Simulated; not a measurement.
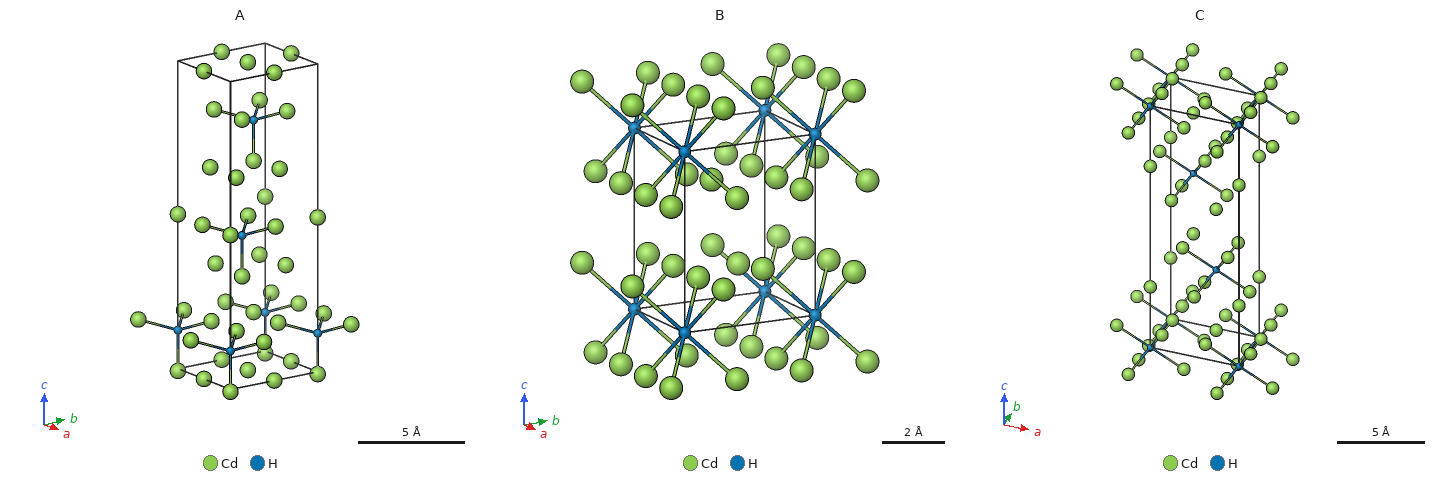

Three structures of Cd$_{8}$H, each relaxed to rest (conventional cells in solid outline, small ones repeated, each panel with its own scale). Method: DFT PBE, scalar-relativistic, plane waves, PAW, without spin polarisation.

What are the structures shown?

A: 27 atoms a cell on a rhombohedral (trigonal R) lattice, R3m; B: 9 atoms a cell on a primitive hexagonal lattice, P-3m1; C: 27 atoms a cell on a rhombohedral (trigonal R) lattice, R-3m.

Rank them by energy, lowest first.

A, then B (+30 meV/atom) and C (+39 meV/atom), energies at zero smearing.

Collect the results in a table.

| panel | structure | E − E(lowest) (meV/atom) | volume (Å³/atom) | gap (eV) |
| --- | --- | --- | --- | --- |
| A | R3m | 0 | 21.2 | metal |
| B | P-3m1 | 30 | 21.2 | metal |
| C | R-3m | 39 | 21.1 | metal |

Some of these may be structure types tried for this composition rather than known phases, and the most stable form need not be among them. Gaps are taken on the k-mesh, the band path or extra points of each run.

Run times: 3 timed runs behind this (PBE cell relaxation; inputs of 9 atoms) took 26 to 93 s of wall time each, on 2 threads of Arm Neoverse V1 or Arm Neoverse V2. The hosts were shared, so the times are rough. The program was a development build.
